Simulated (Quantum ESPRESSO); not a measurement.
Electronic-structure run of CdTe (part 1 of 2)

CdTe (P6₃mc, 4 atoms in the cell), computed with Kohn-Sham DFT of a periodic cell, r2SCAN, SG15 PBE 1.2, no spin polarisation (Quantum ESPRESSO 7.5).

The structure derives from a Materials Project entry.

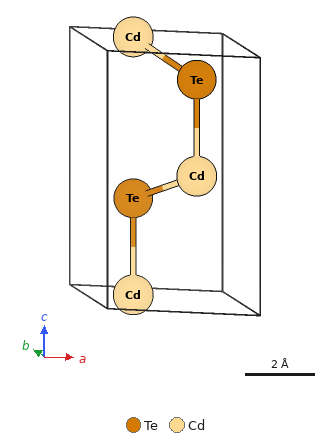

Fig. 1: The structure as given in the input (ball-and-stick view of the cell of the calculation, seen slightly off an axis). An atom can appear more than once, as a periodic image.

### Key numbers

```tsv
quantity	value
outcome	converged
space group (tolerance 0.01 Å)	P6₃mc (186)
electrons treated	72
free energy	−13194.1300 eV
Fermi energy	8.113 eV
gap on the k-point mesh	0.97 eV
gap on the band path	0.97 eV
pressure	−0.44 GPa
largest force (length of the vector)	0.029 eV/Å
hardware	4 threads of AMD EPYC (Zen 3), 200 GiB of memory available, shared host
wall time	11 min (CPU time 43 min)
peak memory	0.72 GiB
```

Further notes kept with the run: potentials made for another functional. Notes on the run: SCF correction compared to forces is large. Points of doubt noted for this run: potentials made for another functional.

### The input
```
&CONTROL
  calculation = 'scf'
  prefix = 'pwscf'
  outdir = './tmp'
  pseudo_dir = './pseudo'
  tprnfor = .true.
  tstress = .true.
  disk_io = 'low'
/
&SYSTEM
  ibrav = 0
  celldm(1) = 8
  nat = 4
  ntyp = 2
  ecutwfc = 70
  nbnd = 48
  input_dft = 'r2scan'
  occupations = 'smearing'
  smearing = 'fd'
  degauss = 0.00367493
  nosym = .true.
/
&ELECTRONS
  conv_thr = 1d-08
  electron_maxstep = 120
  mixing_beta = 0.5
/
ATOMIC_SPECIES
Te   127.6000 Te_ONCV_PBE-1.2.upf
Cd   112.4140 Cd_ONCV_PBE-1.2.upf
CELL_PARAMETERS alat
  1.0944507479578   0.0000000000000   0.0000000000000
 -0.5472253739789   0.9478221509088   0.0000000000000
  0.0000000000000   0.0000000000000   1.7958143376552
ATOMIC_POSITIONS crystal
Te     0.6666666667    0.3333333333    0.8746354400
Te     0.3333333333    0.6666666667    0.3746354400
Cd     0.6666666667    0.3333333333    0.5003645600
Cd     0.3333333333    0.6666666667    0.0003645600
K_POINTS automatic
5 5 3 0 0 0
```

### File bands.in
```
&CONTROL
  calculation = 'bands'
  prefix = 'pwscf'
  outdir = './tmp'
  pseudo_dir = './pseudo'
  disk_io = 'low'
  verbosity = 'high'
/
&SYSTEM
  ibrav = 0
  celldm(1) = 8
  nat = 4
  ntyp = 2
  ecutwfc = 70
  nbnd = 48
  input_dft = 'r2scan'
  occupations = 'smearing'
  smearing = 'fd'
  degauss = 0.00367493
  nosym = .true.
/
&ELECTRONS
  conv_thr = 1d-08
  electron_maxstep = 120
  mixing_beta = 0.5
  diago_full_acc = .true.
  startingwfc = 'random'
/
ATOMIC_SPECIES
Te   127.6000 Te_ONCV_PBE-1.2.upf
Cd   112.4140 Cd_ONCV_PBE-1.2.upf
CELL_PARAMETERS alat
  1.0944507479578   0.0000000000000   0.0000000000000
 -0.5472253739789   0.9478221509088   0.0000000000000
  0.0000000000000   0.0000000000000   1.7958143376552
ATOMIC_POSITIONS crystal
Te     0.6666666667    0.3333333333    0.8746354400
Te     0.3333333333    0.6666666667    0.3746354400
Cd     0.6666666667    0.3333333333    0.5003645600
Cd     0.3333333333    0.6666666667    0.0003645600
K_POINTS crystal
60
 0.0000000000  0.0000000000  0.0000000000 1
 0.0625000000  0.0000000000  0.0000000000 1
 0.1250000000  0.0000000000  0.0000000000 1
 0.1875000000  0.0000000000  0.0000000000 1
 0.2500000000  0.0000000000  0.0000000000 1
 0.3125000000  0.0000000000  0.0000000000 1
 0.3750000000  0.0000000000  0.0000000000 1
 0.4375000000  0.0000000000  0.0000000000 1
 0.5000000000  0.0000000000  0.0000000000 1
 0.4583333333  0.0833333333  0.0000000000 1
 0.4166666667  0.1666666667  0.0000000000 1
 0.3750000000  0.2500000000  0.0000000000 1
 0.3333333333  0.3333333333  0.0000000000 1
 0.2962962963  0.2962962963  0.0000000000 1
 0.2592592593  0.2592592593  0.0000000000 1
 0.2222222222  0.2222222222  0.0000000000 1
 0.1851851852  0.1851851852  0.0000000000 1
 0.1481481481  0.1481481481  0.0000000000 1
 0.1111111111  0.1111111111  0.0000000000 1
 0.0740740741  0.0740740741  0.0000000000 1
 0.0370370370  0.0370370370  0.0000000000 1
 0.0000000000  0.0000000000  0.0000000000 1
 0.0000000000  0.0000000000  0.1250000000 1
 0.0000000000  0.0000000000  0.2500000000 1
 0.0000000000  0.0000000000  0.3750000000 1
 0.0000000000  0.0000000000  0.5000000000 1
 0.0625000000  0.0000000000  0.5000000000 1
 0.1250000000  0.0000000000  0.5000000000 1
 0.1875000000  0.0000000000  0.5000000000 1
 0.2500000000  0.0000000000  0.5000000000 1
 0.3125000000  0.0000000000  0.5000000000 1
 0.3750000000  0.0000000000  0.5000000000 1
 0.4375000000  0.0000000000  0.5000000000 1
 0.5000000000  0.0000000000  0.5000000000 1
 0.4666666667  0.0666666667  0.5000000000 1
 0.4333333333  0.1333333333  0.5000000000 1
 0.4000000000  0.2000000000  0.5000000000 1
 0.3666666667  0.2666666667  0.5000000000 1
 0.3333333333  0.3333333333  0.5000000000 1
 0.3000000000  0.3000000000  0.5000000000 1
 0.2666666667  0.2666666667  0.5000000000 1
 0.2333333333  0.2333333333  0.5000000000 1
 0.2000000000  0.2000000000  0.5000000000 1
 0.1666666667  0.1666666667  0.5000000000 1
 0.1333333333  0.1333333333  0.5000000000 1
 0.1000000000  0.1000000000  0.5000000000 1
 0.0666666667  0.0666666667  0.5000000000 1
 0.0333333333  0.0333333333  0.5000000000 1
 0.0000000000  0.0000000000  0.5000000000 1
 0.5000000000  0.0000000000  0.5000000000 1
 0.5000000000  0.0000000000  0.3750000000 1
 0.5000000000  0.0000000000  0.2500000000 1
 0.5000000000  0.0000000000  0.1250000000 1
 0.5000000000  0.0000000000  0.0000000000 1
 0.3333333333  0.3333333333  0.0000000000 1
 0.3333333333  0.3333333333  0.1000000000 1
 0.3333333333  0.3333333333  0.2000000000 1
 0.3333333333  0.3333333333  0.3000000000 1
 0.3333333333  0.3333333333  0.4000000000 1
 0.3333333333  0.3333333333  0.5000000000 1
```

Run as:
```bash
OMP_NUM_THREADS=1 mpirun -n 4 pw.x -nk 2 -in pw.in > pw.out
OMP_NUM_THREADS=1 mpirun -n 4 pw.x -nk 4 -in bands.in > bands.out
```

### Log
```
This program is part of the open-source Quantum ESPRESSO suite
     for quantum simulation of materials; please cite
         "P. Giannozzi et al., J. Phys.:Condens. Matter 21 395502 (2009);
         "P. Giannozzi et al., J. Phys.:Condens. Matter 29 465901 (2017);
         "P. Giannozzi et al., J. Chem. Phys. 152 154105 (2020);
          URL
     in publications or presentations arising from this work. More details at

     IMPORTANT: XC functional enforced from input :
     Exchange-correlation= R2SCAN
                           (   0   0   0   0   0 497 498)
     Any further DFT definition will be discarded
     Please, verify this is what you really want

     K-points division:     npool     =       2
     Subspace diagonalization in iterative solution of the eigenvalue problem:
     a serial algorithm will be used

     --------------------
     sticks:   dense  smooth     PW     G-vecs:    dense   smooth      PW
     Min         741     741    210                37819    37819    5788
     Max         742     742    211                37828    37828    5797
     Sum        1483    1483    421                75647    75647   11585

     Using Slab Decomposition

     bravais-lattice index     =            0
     lattice parameter (alat)  =       8.0000  a.u.
     unit-cell volume          =     953.7937 (a.u.)^3
     number of atoms/cell      =            4
     number of atomic types    =            2
     number of electrons       =        72.00
     number of Kohn-Sham states=           48
     kinetic-energy cutoff     =      70.0000  Ry
     charge density cutoff     =     280.0000  Ry
     scf convergence threshold =      1.0E-08
     mixing beta               =       0.5000
     number of iterations used =            8  plain     mixing
     Exchange-correlation= R2SCAN
                           (   0   0   0   0   0 497 498)

     celldm(1)=   8.000000  celldm(2)=   0.000000  celldm(3)=   0.000000
     celldm(4)=   0.000000  celldm(5)=   0.000000  celldm(6)=   0.000000

     crystal axes: (cart. coord. in units of alat)
               a(1) = (   1.094451   0.000000   0.000000 )
               a(2) = (  -0.547225   0.947822   0.000000 )
               a(3) = (   0.000000   0.000000   1.795814 )

     reciprocal axes: (cart. coord. in units 2 pi/alat)
               b(1) = (  0.913700  0.527525 -0.000000 )
               b(2) = (  0.000000  1.055050  0.000000 )
               b(3) = (  0.000000 -0.000000  0.556850 )

     PseudoPot. # 1 for Te read from file:
     Te_ONCV_PBE-1.2.upf
     Pseudo is Norm-conserving, Zval = 16.0
     Generated using ONCVPSP code by D. R. Hamann
     Using radial grid of  602 points,  6 beta functions with:
                l(1) =   0
                l(2) =   0
                l(3) =   1
                l(4) =   1
                l(5) =   2
                l(6) =   2

     PseudoPot. # 2 for Cd read from file:
     Cd_ONCV_PBE-1.2.upf
     Pseudo is Norm-conserving, Zval = 20.0
     Generated using ONCVPSP code by D. R. Hamann
     Using radial grid of  602 points,  6 beta functions with:
                l(1) =   0
                l(2) =   0
                l(3) =   1
                l(4) =   1
                l(5) =   2
                l(6) =   2

     atomic species   valence    mass     pseudopotential
     Te               16.00   127.60000     Te( 1.00)
     Cd               20.00   112.41400     Cd( 1.00)

     No symmetry found

   Cartesian axes

     site n.     atom                  positions (alat units)
         1        Te     tau(   1) = (   0.5472254   0.3159407   1.5706829  )
         2        Te     tau(   2) = (  -0.0000000   0.6318814   0.6727757  )
         3        Cd     tau(   3) = (   0.5472254   0.3159407   0.8985619  )
         4        Cd     tau(   4) = (  -0.0000000   0.6318814   0.0006547  )

     number of k points=    38  Fermi-Dirac smearing, width (Ry)=  0.0037
                       cart. coord. in units 2pi/alat
        k(    1) = (   0.0000000   0.0000000   0.0000000), wk =   0.0266667
        k(    2) = (   0.0000000   0.0000000   0.1856168), wk =   0.0533333
        k(    3) = (   0.0000000   0.2110101   0.0000000), wk =   0.0533333
        k(    4) = (   0.0000000   0.2110101   0.1856168), wk =   0.0533333
        k(    5) = (   0.0000000   0.2110101  -0.1856168), wk =   0.0533333
        k(    6) = (   0.0000000   0.4220201   0.0000000), wk =   0.0533333
        k(    7) = (   0.0000000   0.4220201   0.1856168), wk =   0.0533333
        k(    8) = (   0.0000000   0.4220201  -0.1856168), wk =   0.0533333
        k(    9) = (   0.1827401   0.1055050   0.0000000), wk =   0.0533333
        k(   10) = (   0.1827401   0.1055050   0.1856168), wk =   0.0533333
        k(   11) = (   0.1827401   0.1055050  -0.1856168), wk =   0.0533333
        k(   12) = (   0.1827401   0.3165151   0.0000000), wk =   0.0533333
        k(   13) = (   0.1827401   0.3165151   0.1856168), wk =   0.0533333
        k(   14) = (   0.1827401   0.3165151  -0.1856168), wk =   0.0533333
        k(   15) = (   0.1827401   0.5275251   0.0000000), wk =   0.0533333
        k(   16) = (   0.1827401   0.5275251   0.1856168), wk =   0.0533333
        k(   17) = (   0.1827401   0.5275251  -0.1856168), wk =   0.0533333
        k(   18) = (   0.1827401  -0.3165151   0.0000000), wk =   0.0533333
        k(   19) = (   0.1827401  -0.3165151   0.1856168), wk =   0.0533333
        k(   20) = (   0.1827401  -0.3165151  -0.1856168), wk =   0.0533333
        k(   21) = (   0.1827401  -0.1055050   0.0000000), wk =   0.0533333
        k(   22) = (   0.1827401  -0.1055050   0.1856168), wk =   0.0533333
        k(   23) = (   0.1827401  -0.1055050  -0.1856168), wk =   0.0533333
        k(   24) = (   0.3654801   0.2110101   0.0000000), wk =   0.0533333
        k(   25) = (   0.3654801   0.2110101   0.1856168), wk =   0.0533333
        k(   26) = (   0.3654801   0.2110101  -0.1856168), wk =   0.0533333
        k(   27) = (   0.3654801   0.4220201   0.0000000), wk =   0.0533333
        k(   28) = (   0.3654801   0.4220201   0.1856168), wk =   0.0533333
        k(   29) = (   0.3654801   0.4220201  -0.1856168), wk =   0.0533333
        k(   30) = (   0.3654801   0.6330302   0.0000000), wk =   0.0533333
        k(   31) = (   0.3654801   0.6330302   0.1856168), wk =   0.0533333
        k(   32) = (   0.3654801   0.6330302  -0.1856168), wk =   0.0533333
        k(   33) = (   0.3654801  -0.2110101   0.0000000), wk =   0.0533333
        k(   34) = (   0.3654801  -0.2110101   0.1856168), wk =   0.0533333
        k(   35) = (   0.3654801  -0.2110101  -0.1856168), wk =   0.0533333
        k(   36) = (   0.3654801   0.0000000   0.0000000), wk =   0.0533333
        k(   37) = (   0.3654801   0.0000000   0.1856168), wk =   0.0533333
        k(   38) = (   0.3654801   0.0000000  -0.1856168), wk =   0.0533333

     Dense  grid:    75647 G-vectors     FFT dimensions: (  48,  48,  80)

     WARNING: libxc functional with ID  497 depends
      on external parameters: check the user_guide of
      QE if you need to modify them or to check their
      default values.

     WARNING: libxc functional with ID  498 depends
      on external parameters: check the user_guide of
      QE if you need to modify them or to check their
      default values.

     Initial potential from superposition of free atoms

     starting charge      71.8535, renormalised to      72.0000
     Starting wfcs are random

     Self-consistent Calculation

     iteration #  1     ecut=    70.00 Ry     beta= 0.50
     Davidson diagonalization with overlap
     ethr =  1.00E-02,  avg # of iterations = 10.1

     total energy              =    -969.41911169 Ry
     estimated scf accuracy    <     124.42760049 Ry

     iteration #  2     ecut=    70.00 Ry     beta= 0.50
     Davidson diagonalization with overlap
     ethr =  1.00E-02,  avg # of iterations =  1.0

     total energy              =    -969.73175625 Ry
     estimated scf accuracy    <      31.87929627 Ry

     iteration #  3     ecut=    70.00 Ry     beta= 0.50
     Davidson diagonalization with overlap
     ethr =  1.00E-02,  avg # of iterations =  1.0

     total energy              =    -969.74886385 Ry
     estimated scf accuracy    <       0.04631092 Ry

     iteration #  4     ecut=    70.00 Ry     beta= 0.50
     Davidson diagonalization with overlap
     ethr =  6.43E-05,  avg # of iterations =  3.0

     total energy              =    -969.75048976 Ry
     estimated scf accuracy    <       0.00231835 Ry

     iteration #  5     ecut=    70.00 Ry     beta= 0.50
     Davidson diagonalization with overlap
     ethr =  3.22E-06,  avg # of iterations =  5.6

     total energy              =    -969.75067351 Ry
     estimated scf accuracy    <       0.00110866 Ry

     iteration #  6     ecut=    70.00 Ry     beta= 0.50
     Davidson diagonalization with overlap
     ethr =  1.54E-06,  avg # of iterations =  1.0

     total energy              =    -969.75066537 Ry
     estimated scf accuracy    <       0.00021581 Ry

     iteration #  7     ecut=    70.00 Ry     beta= 0.50
     Davidson diagonalization with overlap
     ethr =  3.00E-07,  avg # of iterations =  1.0

     total energy              =    -969.75067126 Ry
     estimated scf accuracy    <       0.00000094 Ry

     iteration #  8     ecut=    70.00 Ry     beta= 0.50
     Davidson diagonalization with overlap
     ethr =  1.31E-09,  avg # of iterations =  2.1

     total energy              =    -969.75067160 Ry
     estimated scf accuracy    <       0.00000045 Ry

     iteration #  9     ecut=    70.00 Ry     beta= 0.50
     Davidson diagonalization with overlap
     ethr =  6.24E-10,  avg # of iterations =  1.0

     total energy              =    -969.75067162 Ry
     estimated scf accuracy    <       0.00000030 Ry

     iteration # 10     ecut=    70.00 Ry     beta= 0.50
     Davidson diagonalization with overlap
     ethr =  4.12E-10,  avg # of iterations =  1.0

     End of self-consistent calculation

          k = 0.0000 0.0000 0.0000 (  9477 PWs)   bands (ev):

   -97.4387 -97.4387 -57.3912 -57.3912 -57.3912 -57.3912 -57.3911 -57.3911
   -27.7469 -27.7468 -27.7431 -27.7431 -27.7430 -27.7430 -27.7315 -27.7315
   -27.7312 -27.7312  -3.8761  -3.5078  -0.7789  -0.7731  -0.7731  -0.7265
    -0.7265  -0.5480  -0.5480  -0.5191  -0.5191  -0.2190   3.3537   6.8753
     6.8753   7.5361   7.6043   7.6043   8.5780   9.5926  12.8170  12.8170
    13.0398  13.9857  13.9857  15.3431  15.4787  16.1174  16.1174  16.7387

          k = 0.0000 0.0000 0.1856 (  9428 PWs)   bands (ev):

   -97.4387 -97.4387 -57.3912 -57.3912 -57.3912 -57.3912 -57.3911 -57.3911
   -27.7469 -27.7468 -27.7431 -27.7431 -27.7430 -27.7430 -27.7314 -27.7314
   -27.7313 -27.7312  -3.7821  -3.5970  -0.7631  -0.7631  -0.7399  -0.7399
    -0.7020  -0.5395  -0.5395  -0.5250  -0.5250  -0.4432   4.1471   5.9040
     7.0423   7.0423   7.4050   7.4050   9.7829   9.7925  12.7481  13.0082
    13.0082  13.5593  13.5593  14.1689  15.8100  16.8447  16.8711  16.8711

          k = 0.0000 0.2110 0.0000 (  9462 PWs)   bands (ev):

   -97.4387 -97.4387 -57.3912 -57.3912 -57.3912 -57.3912 -57.3911 -57.3911
   -27.7468 -27.7467 -27.7432 -27.7431 -27.7430 -27.7429 -27.7315 -27.7314
   -27.7312 -27.7310  -3.7606  -3.4583  -0.7558  -0.7495  -0.6972  -0.6939
    -0.6734  -0.5586  -0.5468  -0.5322  -0.5148  -0.1511   3.5185   5.5865
     5.9135   6.4700   7.2455   7.3451   9.9490  10.6203  12.3439  13.1225
    13.2576  14.0994  14.4642  14.9185  15.1564  15.9279  16.9170  17.6375

          k = 0.0000 0.2110 0.1856 (  9445 PWs)   bands (ev):

   -97.4387 -97.4387 -57.3912 -57.3912 -57.3912 -57.3912 -57.3911 -57.3911
   -27.7468 -27.7467 -27.7432 -27.7431 -27.7430 -27.7429 -27.7314 -27.7313
   -27.7313 -27.7311  -3.6815  -3.5296  -0.7374  -0.7365  -0.7088  -0.7083
    -0.6256  -0.5555  -0.5385  -0.5241  -0.5224  -0.3425   4.1067   5.2091
     5.9748   6.6639   6.8237   7.0972  10.4342  10.7842  12.2549  12.6744
    13.5324  13.6197  14.3917  14.4059  15.7905  16.5670  17.1648  17.8648

          k = 0.0000 0.2110-0.1856 (  9445 PWs)   bands (ev):

   -97.4387 -97.4387 -57.3912 -57.3912 -57.3912 -57.3912 -57.3911 -57.3911
   -27.7468 -27.7467 -27.7432 -27.7431 -27.7430 -27.7429 -27.7314 -27.7313
   -27.7313 -27.7311  -3.6815  -3.5296  -0.7374  -0.7365  -0.7088  -0.7083
    -0.6256  -0.5555  -0.5385  -0.5241  -0.5224  -0.3425   4.1067   5.2091
     5.9748   6.6639   6.8237   7.0972  10.4342  10.7842  12.2549  12.6743
    13.5324  13.6197  14.3917  14.4059  15.7905  16.5670  17.1648  17.8647

          k = 0.0000 0.4220 0.0000 (  9422 PWs)   bands (ev):

   -97.4387 -97.4387 -57.3912 -57.3912 -57.3912 -57.3912 -57.3911 -57.3911
   -27.7466 -27.7465 -27.7434 -27.7432 -27.7429 -27.7427 -27.7315 -27.7313
   -27.7312 -27.7308  -3.5527  -3.3984  -0.7243  -0.7194  -0.6435  -0.6373
    -0.5865  -0.5610  -0.5316  -0.5062  -0.3519  -0.0561   3.4822   4.2416
     4.9987   5.9495   6.5000   6.9465  10.4620  10.5996  12.2287  13.3073
    13.4325  14.6459  15.2092  16.2100  16.6893  16.8188  17.4517  17.5864

          k = 0.0000 0.4220 0.1856 (  9435 PWs)   bands (ev):

   -97.4387 -97.4387 -57.3912 -57.3912 -57.3912 -57.3912 -57.3911 -57.3911
   -27.7466 -27.7466 -27.7433 -27.7433 -27.7429 -27.7428 -27.7314 -27.7313
   -27.7311 -27.7309  -3.5089  -3.4314  -0.7137  -0.6998  -0.6711  -0.6615
    -0.5770  -0.5614  -0.5270  -0.5146  -0.2953  -0.1503   3.4996   3.8752
     5.6848   6.1667   6.5806   6.6587  10.1041  10.5856  12.1046  12.4407
    14.1238  14.4396  15.4119  15.7111  16.4629  17.5110  17.8778  18.2368

          k = 0.0000 0.4220-0.1856 (  9435 PWs)   bands (ev):
```
